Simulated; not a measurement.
## A series of single points on WTe$_{2}$

System: WTe$_{2}$ (P-6m2, 3 atoms in the cell).
Method: DFT PBEsol, scalar-relativistic, plane waves, PAW, no spin polarisation.

The 9 runs differ only in the geometry, by a strain of the cell at fixed fractional positions. Against run 5, the strain is εxx = η and εyy = η. The structure derives from a Materials Project entry.

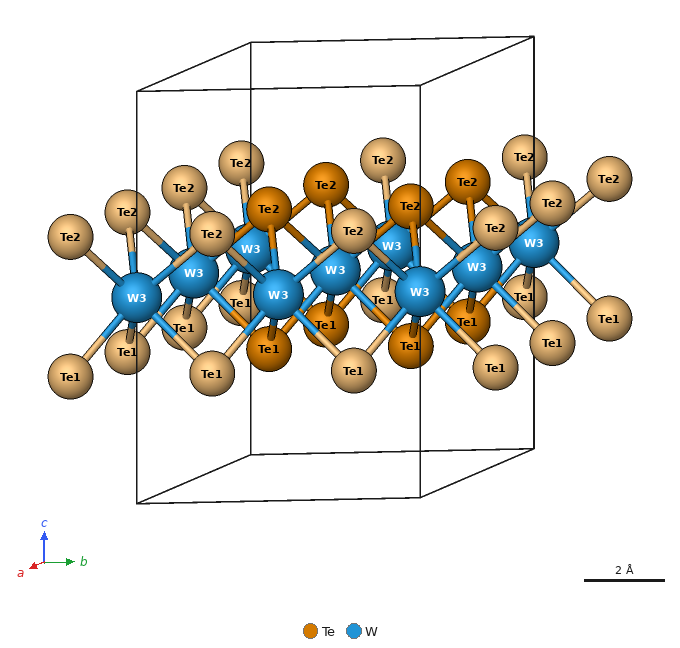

Figure 1. The structure of run 5 (ball-and-stick view of the 2 × 2 repeat of the cell, with the vacuum cut short, seen slightly off an axis; neighbours outside the cell are drawn fainter; atoms are numbered from 1 in the order of the input).

**Input of run 5**
```yaml
crystal:
  lattice:
    - [3.5962011106, 0.0, 0.0]
    - [-1.7981005553, 3.1144015189, 0.0]
    - [0.0, 0.0, 17.38239018]
  atoms:
    - { symbol: Te, position: [0.3333333333, 0.6666666667, 0.89683313] }
    - { symbol: Te, position: [0.3333333333, 0.6666666667, 0.10316687] }
    - { symbol: W, position: [0.0, 0.0, 0.0] }
basis:
  ecutwfc: 350.0
kpoints:
  mp_grid: { grid: [6, 6, 1] }
hamiltonian:
  xc: pbesol
scf:
  occupations: { method: gaussian, width: 0.05 }
output:
  forces: true
  stress: true
  eigenvalues: true
```

Command:
```bash
dft run input.yaml --threads 1 --pin off --max-ram 2560MiB --backend cpu --events-out ev --progress --plain --runs-dir out
```

Run 3 differs from it as follows:
```diff
-    - [3.5962011106, 0.0, 0.0]
-    - [-1.7981005553, 3.1144015189, 0.0]
+    - [3.4893832558, 0.0, 0.0]
+    - [-1.7446916279, 3.0218945431, 0.0]
```

**Results, with one run withheld**

```tsv
run	strain parameter η (%)	free energy per atom, from the lowest run given (meV)	pressure (GPa)	gap on the mesh (eV)
1	−4.9505	23.77	2.64	1.39
2	−3.9604	7.83	1.60	1.28
3	−2.9703	?	?	?
4	−1.9802	0.00	−0.20	1.10
5	0.0000	20.12	−1.67	0.94
6	0.9901	39.21	−2.29	0.87
7	1.9802	63.90	−2.85	0.81
8	2.4752	78.17	−3.11	0.78
9	2.9703	93.69	−3.36	0.75
```

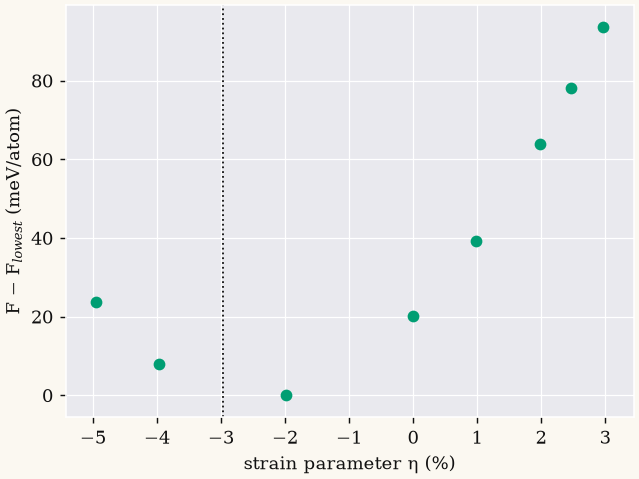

Figure 2. Free energy per atom of the runs given; the dotted line marks run 3.

Fit the runs given and predict run 3.

A cubic polynomial in the coordinate, fitted to the 8 runs given, misses them by at most 0.10 meV per atom. With x = η + 0.3094, it reads F = 15.206 + 14.596 x + 3.1294 x² − 0.088444 x³ (meV per atom). At run 3 it gives 0.19 meV per atom, and the run itself gives 0.14. The fit has its minimum at η = −2.4476 %. The gap on the mesh goes, without turning, from 1.39 eV in run 1 to 0.75 eV in run 9; run 3 has 1.19 eV. These are gaps of this functional on this mesh, which can miss the band edges; they aren't the measured gap.

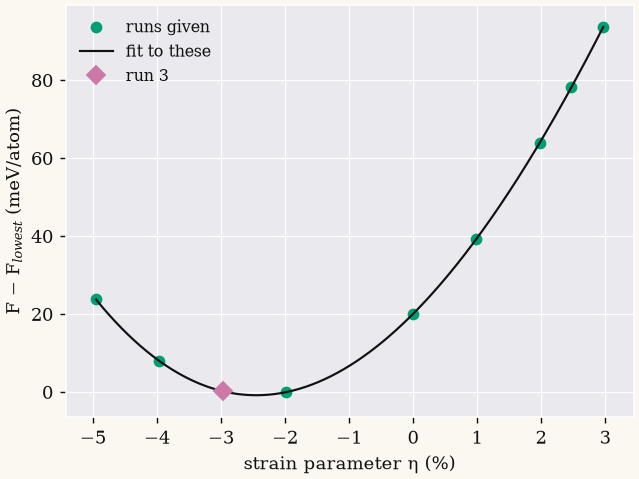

Figure 3. The fit and the withheld run.

**Output, shortened to warnings, some set-up lines, iterations and results (run 3)**
```
Warning: basis.ecutwfc = 350 eV is below the records' recommended 420 eV, and the density's cutoff is lower with it unless basis.ecutrho_ratio is high enough to keep the records' density cutoff: compare with a run at a higher cutoff
Basis set: ecut = 350 eV, 2729 PW (Γ), exchange–correlation on 48×48×216 points (8 copies of the dense FFT grid, shifted against one another)
Symmetry: 12 space group operations
k-points: 7 of 36 (time reversal used)
Initial density: superposition of atomic densities (neutral atoms: chi_scale 0, normalization atom), corrected by the library's trained network
[...]
SCF iter   1: F=—  HF=-24059.760484 eV  |F-HF|=—  |Δ(HF+E_count)|=         —  Δρ=3.27e-3  dr2=1.60e-2  ethr=1.77e-3  ⟨swp⟩=9.0  Hψ=973  notcnv=0
SCF iter   2: F=—  HF=-24059.761888 eV  |F-HF|=—  |Δ(HF+E_count)|=   1.40e-3  Δρ=1.82e-3  dr2=5.08e-3  ethr=3.48e-5  ⟨swp⟩=2.0  Hψ=371  notcnv=0  defer=5
SCF iter   3: F=—  HF=-24059.763286 eV  |F-HF|=—  |Δ(HF+E_count)|=   1.40e-3  Δρ=9.12e-4  dr2=3.05e-3  ethr=1.10e-5  ⟨swp⟩=2.0  Hψ=239  notcnv=0
SCF iter   4: F=—  HF=-24059.763558 eV  |F-HF|=—  |Δ(HF+E_count)|=   2.72e-4  Δρ=1.52e-4  dr2=8.10e-5  ethr=6.63e-6  ⟨swp⟩=2.0  Hψ=230  notcnv=0
SCF iter   5: F=—  HF=-24059.763616 eV  |F-HF|=—  |Δ(HF+E_count)|=   5.75e-5  Δρ=4.80e-5  dr2=1.17e-5  ethr=1.76e-7  ⟨swp⟩=2.0  Hψ=252  notcnv=0
SCF iter   6: F=—  HF=-24059.763620 eV  |F-HF|=—  |Δ(HF+E_count)|=   4.38e-6  Δρ=2.05e-5  dr2=1.24e-6  ethr=2.54e-8  ⟨swp⟩=2.7  Hψ=317  notcnv=0
SCF iter   7: F=-24059.763622 eV  HF=-24059.763622 eV  |F-HF|=4.88e-8  |Δ(HF+E_count)|=   1.31e-6  Δρ=4.06e-6  dr2=3.15e-8  ethr=2.17e-10  ⟨swp⟩=5.1  Hψ=939  notcnv=0
SCF 1 converged in 7 iterations: F = -24059.763622 eV  dr2 = 3.15e-8
SCF converged after 7 iterations
Free energy (F): -24059.763622 eV
Harris-Foulkes:  -24059.763622 eV  (|F-HF|=4.88e-8)
Internal energy: -24059.763622 eV  (E = F + TS)
E sigma→0 (E₀):  -24059.763622 eV
Fermi energy:    2.952520 eV
--- Per-component energies (eV) ---
  E_band       = -1080.389646
  E_kinetic    = 816.180793
  E_local      = -27521.160548  (includes V_loc(G=0)·N_el)
  E_nonlocal   = -610.659669
  E_hartree    = 13786.881035
  E_xc         = -513.166442
  E_vxc        = -448.603054  (∫ρ·V_xc dr)
  E_paw        = -17607.007491  (= ΣΔE_a)
  E_vpaw       = -889.896063  (= ΣTr[D̂ρ^β])
  E_aug_tail   = -0.001397  (compensation charges beyond the density's cutoff)
  E_ewald      = 7588.198675
  E_core_change = 0.971423  (= ΣΔE_core)
  E_smearing   = -0.000000  (= −TS)
  E_closure    = -0.000000  (closes the sum)
  Σ components = -24059.763622   (vs F -24059.763622, Δ=0.00e0)
--- Forces (eV/Å), atoms counted from 1 ---
  atom   1  Te     0.00000000     0.00000000    -0.31129701
  atom   2  Te     0.00000000     0.00000000     0.31129701
  atom   3  W      0.00000000    -0.00000000     0.00000000
  max |Σ_I F_I| component: 2.31e-17 eV/Å
--- Stress (GPa, compression-positive) ---
        0.493162       0.000000       0.000000
        0.000000       0.493162       0.000000
        0.000000       0.000000       0.976155
  P = ⅓ Tr σ = 0.6542 GPa (6.542 kbar)
```

Warnings of the run: the cutoff is below the recommended one. Spin–orbit coupling is left out, which matters for W.

Run times: 9 timed runs behind this (PBEsol single point; inputs of 3 atoms) took 4.5 to 6.3 s of wall time each (median 5.4 s), on one thread of Intel Xeon at 2.5 GHz (Skylake/Cascade Lake). The hosts were shared, so the times are rough. The program was a development build.
